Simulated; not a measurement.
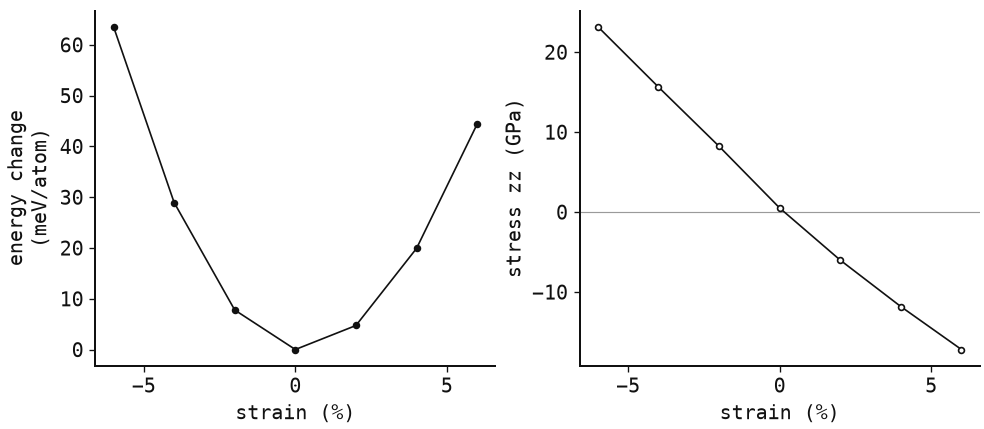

Caption: Energy change and stress zz against strain for Rh, space group P6_3/mmc (No. 194).

The energy rises on both sides of the starting structure, which is therefore a minimum along this path. The energy change is 63.56 meV/atom at strain −6 % and 44.38 meV/atom at 6 %; the lowest computed point is at strain 0 % (0.00 meV/atom). The stress zz falls from 23.18 GPa at strain −6 % to −17.20 GPa at 6 %, and changes sign near 0 %. The solid is metallic at every point.

Method: energy, stress and cell of a relaxed crystal along a series of strains, atoms and what the cell freedom names relaxed within the symmetry; stress is positive in compression; plane waves with PAW datasets, Γ-centred k mesh; energies extrapolated to zero smearing. Level: r2SCAN, no spin polarisation.

wave cutoff 500 eV; k mesh 24×24×12; occupations Gaussian; smearing width 0.1 eV; strain kind uniaxial along c; cell freedom lengths a and b free, angles held.

Cell as given: a = 2.704 Å, b = 2.704 Å, c = 4.349 Å, α = 90.00°, β = 90.00°, γ = 120.00°; 2 atoms.

Caveats: given cell holds a small stress on this mesh.

Wall times with 2 atoms in the input: r2SCAN single point, 21 s on one thread of Intel Xeon Platinum 8375C (Ice Lake); r2SCAN cell relaxation (6 runs), 96 s to 2.1 min each on one thread of AMD EPYC 9R45 (Zen 5). This isn't a like-for-like benchmark. The hosts were shared, and the program was a development build.
